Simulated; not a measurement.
# Fermi surface of V3Pt in space group Pm-3m

```xyz
4
Lattice="3.9180 0.0000 0.0000 0.0000 3.9180 0.0000 0.0000 0.0000 3.9180" Properties=species:S:1:pos:R:3 pbc="T T T"
V     0.0000    1.9590    1.9590
V     1.9590    0.0000    1.9590
V     1.9590    1.9590    0.0000
Pt    0.0000    0.0000    0.0000
```

The calculation used DFT r2SCAN, scalar-relativistic, plane waves, PAW; levels and slopes on a dense k mesh at the converged density. No spin polarisation. Mesh 30×30×30, interpolated with the band slopes. The geometry was not relaxed (residual pressure −16 GPa). Sheets, masses and frequencies are those of this strained cell.

## 1. The sheets

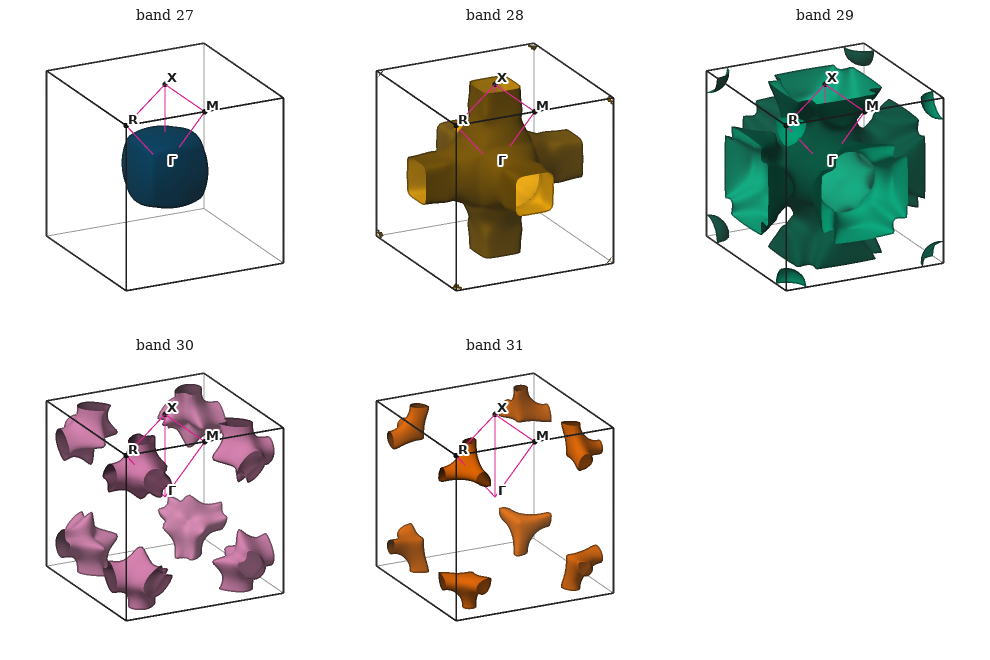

Fermi surface of this crystal. Each panel holds one band. The brighter face of a sheet looks towards empty states.

Question: What does each sheet look like, and where are the electron and hole pockets?

Answer: Five bands cross the Fermi level; this is a three-dimensional metal. Band 26 ends within 1 meV of the level without crossing it.

Band 27: one hole pocket centred at Γ (5.7 % of the zone).
Band 28: an open hole network that joins neighbouring zones in all directions (19 % of the zone) and specks under 0.04 % of the zone, which the mesh doesn't resolve and which may come from the interpolation.
Band 29: one hole pocket centred at R (0.92 % of the zone) and an open network that joins neighbouring zones in all directions (the band is filled at M and empty at Γ, R and X).
Band 30: one electron pocket in a ring or shell around R (10 % of the zone).
Band 31: one electron pocket in a ring or shell around R (3.0 % of the zone).
A pocket cut by a face of the zone is counted once with the part on the opposite face.
The shape of the surface of band 28, band 29 and band 30 changes its kind within 0.04 eV of this level, so small parts may appear, vanish, join or separate.

Question: What does the calculation give for N(E_F) and the Drude plasma frequency?

Answer: The density of states at the Fermi level is 7.7 states/eV per primitive cell. The intraband plasma frequency is 5.0 eV in all directions.

## 2. Speeds

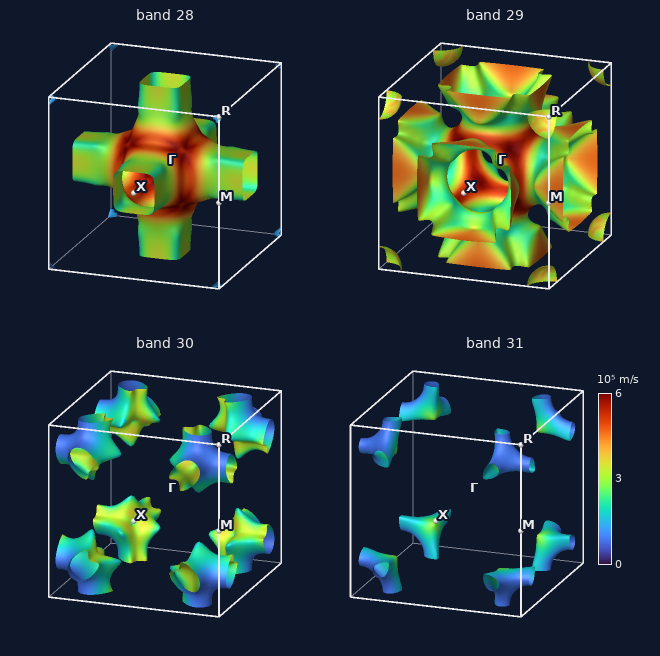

Fermi surface of this crystal (the four sheets of greatest area among five bands), coloured by the Fermi speed.

Question: How fast are the electrons on each sheet?

Answer: Band 28: 2.2 to 5.8 × 10⁵ m/s over most of the sheet, 3.2 × 10⁵ m/s on average over states. Band 29: 2.2 to 5.5 × 10⁵ m/s over most of the sheet, 3.2 × 10⁵ m/s on average over states. Band 30: 0.83 to 3.6 × 10⁵ m/s over most of the sheet, 1.8 × 10⁵ m/s on average over states. Band 31: 0.81 to 2.7 × 10⁵ m/s over most of the sheet, 1.4 × 10⁵ m/s on average over states.

## 3. Weight on the atoms

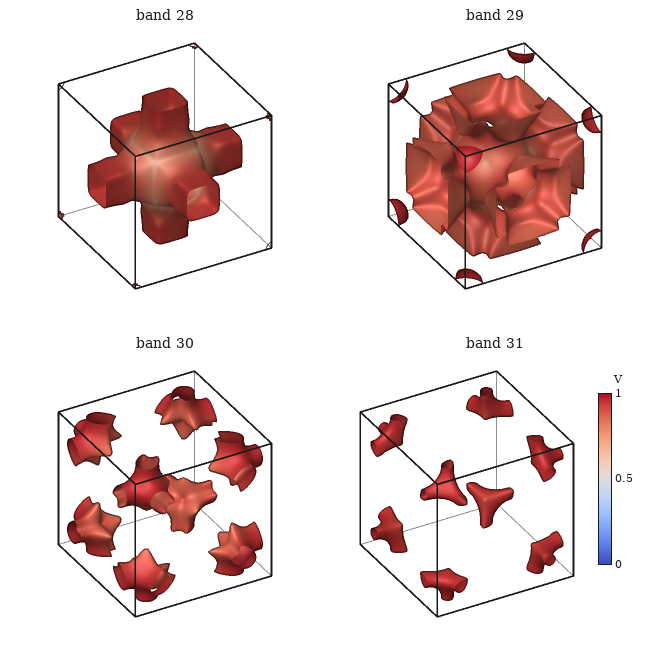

Fermi surface of this crystal (the four sheets of greatest area among five bands), coloured by the weight of the states on V (Voronoi cells).

Question: How much V character do the sheets have, and what else?

Answer: Band 28: V (89 %) and Pt (11 %). Band 29: V (89 %) and Pt (11 %). Band 30: V (92 %) and Pt (8 %). Band 31: V (95 %).

Spin-orbit coupling is left out; with Pt it can split, shift or remove sheets. A magnetic state wasn't tried and may lie lower. The Fermi level moves by 0.008 eV between the self-consistent and the finer mesh, more than the depth of the shallowest pocket, which is therefore unsettled, and so is the density of states. Necks and pockets thinner than about two mesh steps aren't resolved, so separate pockets may in truth be joined.

Time for the whole run: 2.5 min on 1 thread of Arm Neoverse V1 (shared host), peak memory 1.2 GiB.
